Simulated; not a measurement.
The calculation's input:

```
crystal:
  lattice:
    - [0.0, 5.3553911397, 5.0742922929]
    - [-4.6379047741, -2.6776955698, 5.0742922929]
    - [4.6379047741, -2.6776955698, 5.0742922929]
  atoms:
    - { symbol: Zr, position: [0.3946269421, 0.7226506708, 0.379594031] }
    - { symbol: Si, position: [0.7220827913, 0.7220827913, 0.0554161246] }
    - { symbol: Si, position: [0.3887494579, 0.3887494579, 0.7220827913] }
    - { symbol: Si, position: [0.3887494579, 0.0554161246, 0.0554161246] }
    - { symbol: Si, position: [0.7220827913, 0.3887494579, 0.3887494579] }
    - { symbol: Si, position: [0.0554161246, 0.7220827913, 0.7220827913] }
    - { symbol: Si, position: [0.0554161246, 0.3887494579, 0.0554161246] }
    - { symbol: Si, position: [0.7220827913, 0.0554161246, 0.7220827913] }
    - { symbol: Si, position: [0.0554161246, 0.0554161246, 0.3887494579] }
    - { symbol: Si, position: [0.4443050135, 0.7776383468, 0.7776383468] }
    - { symbol: Si, position: [0.7776383468, 0.7776383468, 0.4443050135] }
    - { symbol: Si, position: [0.4443050135, 0.4443050135, 0.1109716802] }
    - { symbol: Si, position: [0.4443050135, 0.1109716802, 0.4443050135] }
    - { symbol: Si, position: [0.7776383468, 0.4443050135, 0.7776383468] }
    - { symbol: Si, position: [0.1109716802, 0.7776383468, 0.1109716802] }
    - { symbol: Si, position: [0.1109716802, 0.4443050135, 0.4443050135] }
    - { symbol: Si, position: [0.7776383468, 0.1109716802, 0.1109716802] }
    - { symbol: Si, position: [0.1109716802, 0.1109716802, 0.7776383468] }
    - { symbol: C, position: [0.51309001, 0.8528756388, 0.5156678328] }
    - { symbol: C, position: [0.8473616532, 0.8473616532, 0.1806949865] }
    - { symbol: C, position: [0.5140283198, 0.5140283198, 0.8473616532] }
    - { symbol: C, position: [0.5140283198, 0.1806949865, 0.1806949865] }
    - { symbol: C, position: [0.8473616532, 0.5140283198, 0.5140283198] }
    - { symbol: C, position: [0.1806949865, 0.8473616532, 0.8473616532] }
    - { symbol: C, position: [0.1806949865, 0.5140283198, 0.1806949865] }
    - { symbol: C, position: [0.8473616532, 0.1806949865, 0.8473616532] }
    - { symbol: C, position: [0.1806949865, 0.1806949865, 0.5140283198] }
    - { symbol: C, position: [0.2370979991, 0.5694537327, 0.5728092146] }
    - { symbol: C, position: [0.567204761, 0.57602057, 0.2355302853] }
    - { symbol: C, position: [0.2362505421, 0.2362505421, 0.9029172087] }
    - { symbol: C, position: [0.2414738062, 0.8892615688, 0.2250853022] }
    - { symbol: C, position: [0.5695838754, 0.2362505421, 0.5695838754] }
    - { symbol: C, position: [0.9029172087, 0.5695838754, 0.9029172087] }
    - { symbol: C, position: [0.9029172087, 0.2362505421, 0.2362505421] }
    - { symbol: C, position: [0.5695838754, 0.9029172087, 0.9029172087] }
    - { symbol: C, position: [0.9029172087, 0.9029172087, 0.5695838754] }
  host:
    lattice:
      - [3.0919365161, 0.0, 0.0]
      - [-1.545968258, 2.6776955698, 0.0]
      - [0.0, 0.0, 5.0742922929]
    atoms:
      - { symbol: Si, position: [0.3333333333, 0.6666666667, 0.4995817072] }
      - { symbol: Si, position: [0.6666666667, 0.3333333333, 0.9995817072] }
      - { symbol: C, position: [0.3333333333, 0.6666666667, 0.8754182928] }
      - { symbol: C, position: [0.6666666667, 0.3333333333, 0.3754182928] }
basis:
  ecutwfc: 420
  xc_grid: 2
kpoints:
  mp_grid: { grid: [2, 2, 2], shift: [0.5, 0.5, 0.5] }
hamiltonian:
  xc: pbe
scf:
  occupations: { method: gaussian, width: 0.01 }
output:
  forces: true
  stress: false
  eigenvalues: true
  charged_corrections:
    defect_position: [0.38874946, 0.72208279, 0.38874946]
    epsilon: [[10.2148, 0.0, 0.0], [0.0, 10.2148, 0.0], [0.0, 0.0, 11.3838]]
  write_density: true
  write_potential: true
  elf: true
  volumetric_format: npy
relax:
  adjacent_minimum: "off"
  f_tol: 0.025
  max_steps: 45
```

Run with:

```sh
dft run input.yaml --threads 4 --pin off --max-ram 10240MiB --backend cpu --events-out ev --progress --plain --runs-dir out
```

The fields are those of the run's last geometry, not of the input's.

Method: DFT PBE, scalar-relativistic, plane waves, PAW.

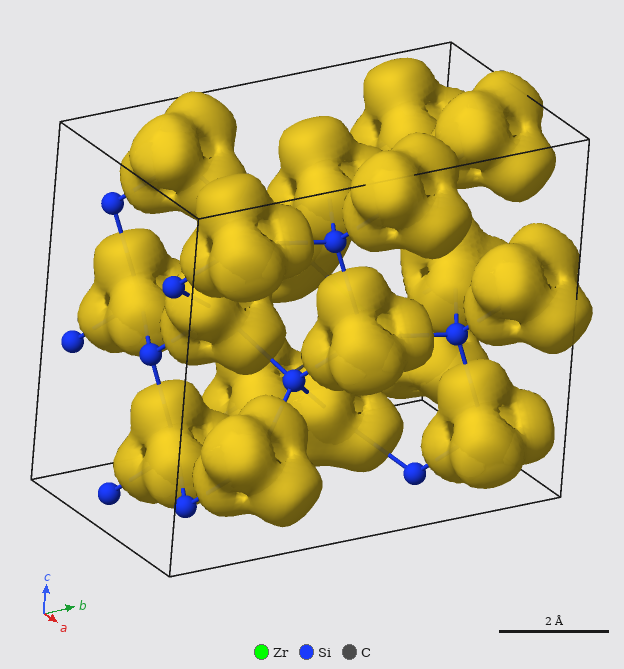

ZrSi17C18 (cell with a defect). Isosurface of the electron localisation function at 0.7 (yellow), seen slightly off an axis. Core shells and regions of very low density are left out. Sticks mark near contacts.

Core electrons are frozen (PAW), and the valence fields are smoothed inside the atomic spheres.

> Where are the electrons localised?

At this value the surface marks out 18 regions on C in which the atom's valence shell and bonds are merged, counted in one cell of 36 atoms. Regions shared between cells count once. Profiles from the grid: Si–C (1.85 Å): the ELF peaks at about 0.90 between the atoms, as expected for localised, covalent bonding. Zr–C (2.10 Å): the ELF peaks at about 0.85 in the valence shell of C, 0.7 Å from its nucleus, and is about 0.40 at the midpoint.

Run time: the PBE relaxation behind this (36 atoms in its input) needed 43 s (wall time) on 4 threads of Arm Neoverse V1, with a peak memory of 1.1 GiB. The machine was shared with other jobs. The program was a development build.
